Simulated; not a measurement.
System: Rb, space group I4_1/amd, 2 atoms in the cell.

```cif
data_structure
_symmetry_space_group_name_H-M 'I4_1/amd:1'
_symmetry_Int_Tables_number 141
_cell_length_a 4.7580
_cell_length_b 4.7580
_cell_length_c 16.9773
_cell_angle_alpha 90.000
_cell_angle_beta 90.000
_cell_angle_gamma 90.000
_cell_volume 384.34
loop_
_atom_site_label
_atom_site_type_symbol
_atom_site_symmetry_multiplicity
_atom_site_Wyckoff_symbol
_atom_site_fract_x
_atom_site_fract_y
_atom_site_fract_z
_atom_site_occupancy
Rb1 Rb 4 b 0.50000 0.00000 0.25000 1
```

Level of theory: DFT, r2SCAN, PAW with the program's default frozen-core files, scalar-relativistic, no spin polarisation, 12×12×12 k mesh.

What will the band structure and density of states look like? The path is Γ–X–P–N–Γ–M–S–S0–Γ.

A metal: 2 bands cross the Fermi level along this path. The density of states at the Fermi level is about 1.8 per eV and cell (mean within 0.25 eV), or 0.88 per atom. By projected weight, the states within 0.3 eV of the Fermi level are Rb 5s almost alone; the projections cover about 75 % of the total there.

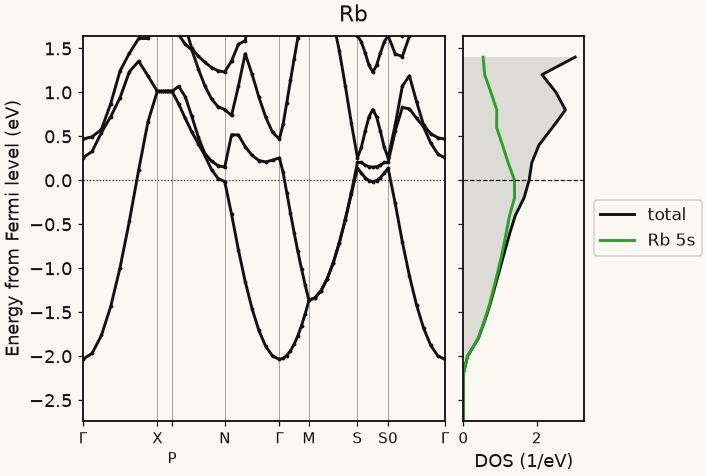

Band structure and density of states. Energies are counted from the Fermi level. The path runs straight from each named point to the next. The partial curves are projected on Löwdin-orthogonalised atomic shells; they sum to less than the total at higher energies, where shells without a projector contribute.

Run time: the run behind this (2 atoms in its input) needed 93 s on one thread (processor not recorded). Command: `dft run input.yaml --threads 1 --pin off --max-ram 2048MiB --backend cpu --events-out ev --progress --plain --runs-dir out`. The program was a development build.
